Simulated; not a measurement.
System: YbCdCu4 (cell with a defect).

Input

```
crystal:
  lattice:
    - [7.2318763466, 0.0, 0.0]
    - [0.0, -7.2318763466, 0.0]
    - [0.0, 0.0, -7.2318763466]
  atoms:
    - { symbol: Yb, position: [0.2540035331, 0.252195567, 0.2559564898] }
    - { symbol: Yb, position: [0.7520511251, 0.7527431697, 0.2496045482] }
    - { symbol: Cu, position: [0.7481599504, 0.2486227009, 0.7416503186] }
    - { symbol: Yb, position: [0.2441015723, 0.7554347159, 0.7509694263] }
    - { symbol: Cd, position: [-0.0009349796, 0.9979884286, 0.9984564773] }
    - { symbol: Cd, position: [0.4941692616, 0.5037227404, 1.0057562781] }
    - { symbol: Cd, position: [0.4989926447, 1.002083892, 0.500810415] }
    - { symbol: Cd, position: [0.0, 0.5, 0.5] }
    - { symbol: Yb, position: [0.3728070783, 0.8780448171, 0.1277506717] }
    - { symbol: Cu, position: [0.8744113779, 0.3744113779, 0.1255886221] }
    - { symbol: Cu, position: [0.8744113779, 0.8744113779, 0.6255886221] }
    - { symbol: Cu, position: [0.3744113779, 0.3744113779, 0.6255886221] }
    - { symbol: Cu, position: [0.3752959075, 0.1210032043, 0.8746595102] }
    - { symbol: Cu, position: [0.8744113779, 0.6255886221, 0.8744113779] }
    - { symbol: Cu, position: [0.8744113779, 0.1255886221, 0.3744113779] }
    - { symbol: Cu, position: [0.3789210414, 0.6219781733, 0.3643980026] }
    - { symbol: Cu, position: [0.624265259, 0.8678194932, 0.8733583634] }
    - { symbol: Cu, position: [0.1255886221, 0.3744113779, 0.8744113779] }
    - { symbol: Cu, position: [0.1189245193, 0.8751122974, 0.3753126193] }
    - { symbol: Cu, position: [0.6255886221, 0.3744113779, 0.3744113779] }
    - { symbol: Cu, position: [0.6329651237, 0.1222515521, 0.1313226382] }
    - { symbol: Cu, position: [0.1277921738, 0.6248948231, 0.1278981852] }
    - { symbol: Cu, position: [0.1255886221, 0.1255886221, 0.6255886221] }
    - { symbol: Cu, position: [0.6255886221, 0.6255886221, 0.6255886221] }
basis:
  ecutwfc: 420
  xc_grid: 2
kpoints:
  mp_grid: { grid: [3, 3, 3], shift: [0.0, 0.0, 0.0] }
hamiltonian:
  xc: pbe
scf:
  occupations: { method: gaussian, width: 0.05 }
output:
  forces: true
  stress: false
  eigenvalues: true
  write_density: true
  write_potential: true
  elf: true
  volumetric_format: npy
relax:
  adjacent_minimum: "off"
  f_tol: 0.03
  max_steps: 40
```

Launched as:

```sh
dft run input.yaml --threads 8 --pin off --max-ram 14336MiB --backend cpu --events-out ev --progress --plain --runs-dir out
```

The fields are those of the run's last geometry, not of the input's.

Computed without spin polarisation; no Hubbard U on the f states and no spin–orbit coupling.

Level of theory: DFT PBE, scalar-relativistic, plane waves, PAW.

### Predict the valence pseudo-density and electron localisation function between the atoms.

Yb–Cu (2.67 Å): ρ is about 0.26 e/Å³ halfway; the ELF is about 0.15 at the midpoint; no localised pair shows between them.
Yb–Yb (3.12 Å): ρ is about 0.12 e/Å³ halfway; the ELF is about 0.05 at the midpoint; no localised pair shows between them.
Yb–Cd (3.14 Å): the density is about 0.14 e/Å³ at the midpoint; the ELF is about 0.15 at the midpoint: no shared electron pair shows on this line.
Cu–Cu (2.47 Å): the density is about 0.32 e/Å³ at the midpoint; the ELF is about 0.25 at the midpoint: no shared electron pair shows on this line.

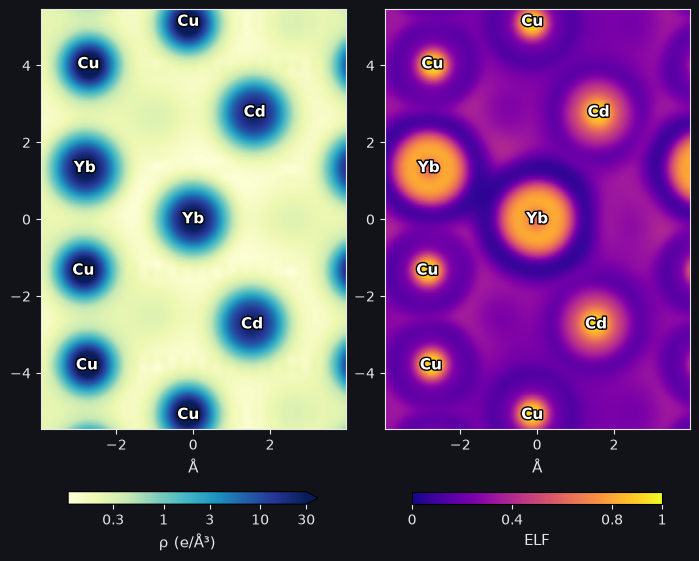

Computed valence pseudo-density and electron localisation function on the (101) plane of the calculation cell, in this order. 

In a PAW calculation such maps are meaningful between the atoms, not at the nuclei.

Run time: the PBE relaxation behind this (24 atoms in its input) needed 5.4 min on 8 threads of Arm Neoverse V1, with a peak memory of 4.6 GiB. The host was shared with other jobs. The program was a development build.
